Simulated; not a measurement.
Consider Cs2PtC2.

Input file:

```
crystal:
  lattice:
    - [5.6794250797, 0.0, 0.0]
    - [-2.8397125399, 4.9185263979, 0.0]
    - [0.0, 0.0, 5.2287566469]
  atoms:
    - { symbol: Cs, position: [0.3333333333, 0.6666666667, 0.2743570071] }
    - { symbol: Cs, position: [0.6666666667, 0.3333333333, 0.7256429929] }
    - { symbol: Pt, position: [0.0, 0.0, 0.0] }
    - { symbol: C, position: [0.0, 0.0, 0.3791811345] }
    - { symbol: C, position: [0.0, 0.0, 0.6208188655] }
kpoints:
  mp_grid: { grid: [6, 6, 6] }
  band_path:
    path:
      - [0.0, 0.0, 0.0]
      - [0.5, 0.0, 0.0]
      - [0.3333333333, 0.3333333333, 0.0]
      - [0.0, 0.0, 0.5]
      - [0.5, 0.0, 0.5]
      - [0.3333333333, 0.3333333333, 0.5]
      - [0.0, 0.5, 0.5]
    npoints: 1
hamiltonian:
  xc: r2scan
scf:
  occupations: { method: fixed }
  n_extra_bands: 5
output:
  forces: true
  stress: true
  eigenvalues: true
  write_density: true
  write_potential: true
  elf: true
  volumetric_format: npy
```

Run with:

```sh
dft run input.yaml --threads 4 --pin off --max-ram 4608MiB --backend cpu --events-out ev --progress --plain --runs-dir out
```

Below, planes, directions and counts refer to the conventional cell (a = 5.68 Å, b = 5.68 Å, c = 5.23 Å, α = 90.00°, β = 90.00°, γ = 120.00°).

Space group P-3m1; a structure from a database of computed crystals, not necessarily the ambient phase; started from the database structure prototype, which need not be the ambient phase.

The calculation used DFT, r2SCAN, plane waves, PAW.

> What will maps of the valence pseudo-density and electron localisation function show?

C–C (1.26 Å): ρ is about 2.6 e/Å³ halfway; the ELF peaks at about 0.85 between the atoms.
Pt–C (1.98 Å): ρ is about 1.1 e/Å³ halfway; the ELF peaks at about 0.90 in the valence shell of C, 0.5 Å from its nucleus, and is about 0.25 at the midpoint.
Cs–C (3.32 Å): ρ is about 0.09 e/Å³ halfway; the ELF is about 0.05 at the midpoint (no localised pair shows between them).
Cs–C (3.75 Å): ρ is about 0.06 e/Å³ halfway; the ELF is about 0.05 at the midpoint; no localised pair shows between them.

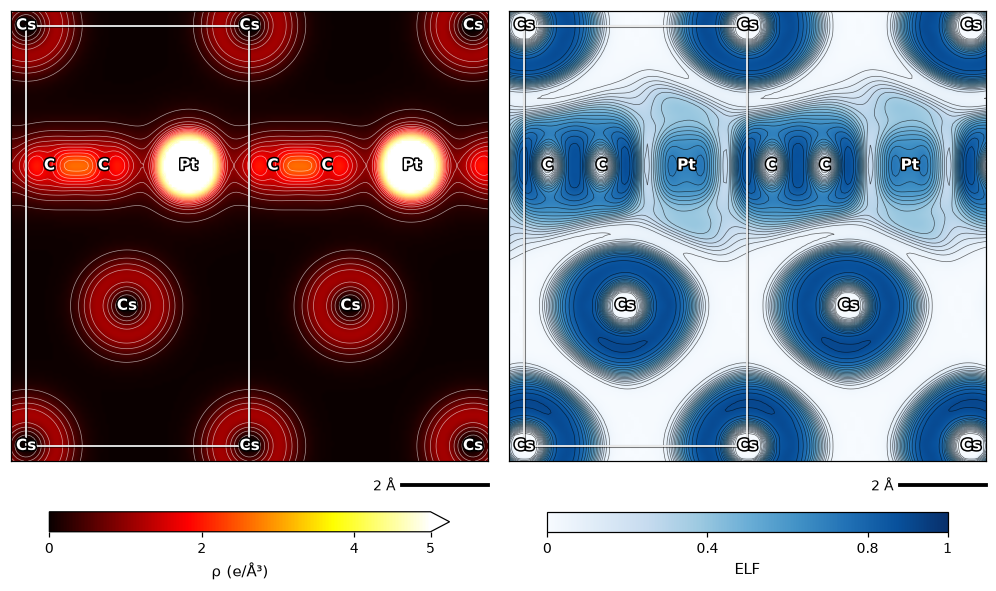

Computed valence pseudo-density and electron localisation function on the (110) plane of the conventional cell, in this order. 

The density is the valence pseudo-density of a PAW calculation; it isn't the true density close to the nuclei.

Timing: the r2SCAN single point behind this (5 atoms in its input) took 6.7 s of wall time on 4 threads of Arm Neoverse V1, with a peak memory of 0.8 GiB. The host was shared, and the program was a development build.
